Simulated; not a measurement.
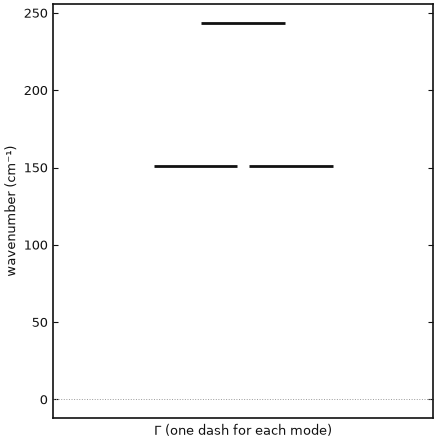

The plot gives the computed zone-centre optical phonon frequencies (the three acoustic modes are left out).

How it was computed, with an electronic-structure code: harmonic phonon frequencies at the zone centre with atoms at rest in the given cell, without the long-range term of polar modes, the three translations left out, imaginary frequencies are negative; plane waves with PAW datasets, Γ-centred k mesh. Level: LDA, no spin polarisation.

### For which of these solids was it computed?
A. Rh, P6_3/mmc (No. 194), 13.6 Å³/atom
B. YOF, R-3m (No. 166), 12.5 Å³/atom
C. CaF₂, Fm-3m (No. 225), 12.3 Å³/atom

A, Rh: modes from 150.9 to 243.6 cm⁻¹. The others give: YOF, modes from 139.7 to 492.2 cm⁻¹; CaF₂, modes from 292.0 to 350.2 cm⁻¹.

For Rh, limits of the calculation: metal sensitive to the k mesh.

Timing: 3 timed runs behind this (LDA phonon) took 21 to 51 s of wall time each, on 1 to 2 threads of various AMD EPYC and Intel Xeon processors. The hosts were shared, so the times are rough. The program was a development build.
